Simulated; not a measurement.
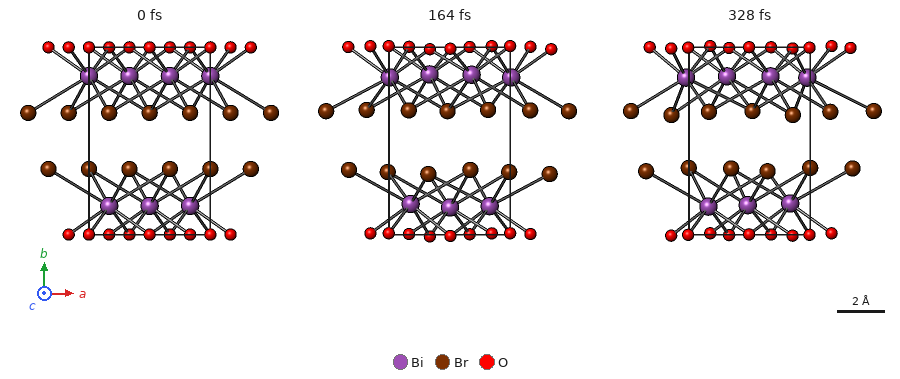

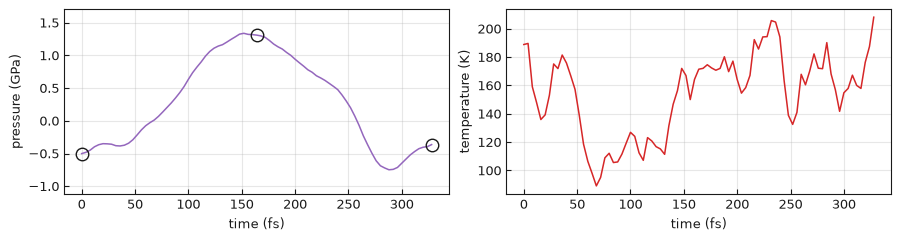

First-principles dynamics of an 18-atom cell of BiBrO (set up in P4/nmm), 328 fs long. Frames and the history of the run. Style: ball-and-stick. Shown: the simulation cell, along the c axis. Bonds to atoms that aren't drawn are left out.

Method: DFT PBEsol, scalar-relativistic, plane waves, PAW. Settings: plane-wave cutoff 420 eV; k-point mesh 2 × 1 × 2; Fermi-Dirac smearing 0.02 eV; Langevin thermostat (NVT); set temperature 200 K; time step 4 fs; friction 0.005 per fs.

Input file:
```yaml
crystal:
  lattice:
    - [-3.92, -3.92, 0.0]
    - [0.0, 0.0, 8.11]
    - [-3.92, 7.84, 0.0]
  atoms:
    - { symbol: Bi, position: [0.5, 0.153, 0.5] }
    - { symbol: Bi, position: [0.1666666667, 0.153, 0.8333333333] }
    - { symbol: Bi, position: [0.8333333333, 0.153, 0.1666666667] }
    - { symbol: Bi, position: [0.3333333333, 0.847, 0.1666666667] }
    - { symbol: Bi, position: [0.0, 0.847, 0.5] }
    - { symbol: Bi, position: [0.6666666667, 0.847, 0.8333333333] }
    - { symbol: Br, position: [0.5, 0.65, 0.5] }
    - { symbol: Br, position: [0.1666666667, 0.65, 0.8333333333] }
    - { symbol: Br, position: [0.8333333333, 0.65, 0.1666666667] }
    - { symbol: Br, position: [0.3333333333, 0.35, 0.1666666667] }
    - { symbol: Br, position: [0.0, 0.35, 0.5] }
    - { symbol: Br, position: [0.6666666667, 0.35, 0.8333333333] }
    - { symbol: O, position: [0.6666666667, 0.0, 0.3333333333] }
    - { symbol: O, position: [0.3333333333, 0.0, 0.6666666667] }
    - { symbol: O, position: [0.0, 0.0, 0.0] }
    - { symbol: O, position: [0.1666666667, 0.0, 0.3333333333] }
    - { symbol: O, position: [0.8333333333, 0.0, 0.6666666667] }
    - { symbol: O, position: [0.5, 0.0, 0.0] }
basis:
  ecutwfc: 420
kpoints:
  mp_grid: { grid: [2, 1, 2], shift: [0.5, 0.0, 0.5] }
hamiltonian:
  xc: pbesol
scf:
  occupations: { method: fermi_dirac, width: 0.02 }
  lower_state_search: "off"
  convergence: { dr2_threshold: 1.0e-07 }
output:
  forces: true
  stress: true
md:
  timestep: 4.0
  n_steps: 82
  ensemble: nvt_langevin
  temperature: 200.0
  initial_velocities: maxwell_boltzmann
  seed: 25749
  friction: 0.005
```

Run as
```bash
dft run input.yaml --threads 4 --pin off --max-ram 5120MiB --backend cpu --events-out ev --progress --plain --runs-dir out
```

> What do the frames and curves show?

In the second half of the run the atoms are, in the root-mean-square, this far from where they began (common drift taken out): Br 0.16 Å, Bi 0.09 Å, O 0.08 Å. That is small against the typical shortest distance between atoms in the first frame, about 2.3 Å: the atoms vibrate about their sites and the arrangement holds. The mean temperature in the second half is 172 K (standard deviation 17 K). The potential energy still changes at the end, so equilibrium isn't shown. The potential energy in the second half lies on average 18.6 meV per atom above the first frame. The mean pressure there is 0.2 GPa. The time step of 4 fs is long for the fastest vibrations here (lightest element oxygen).

The run took about 5 core-minutes on a shared host.
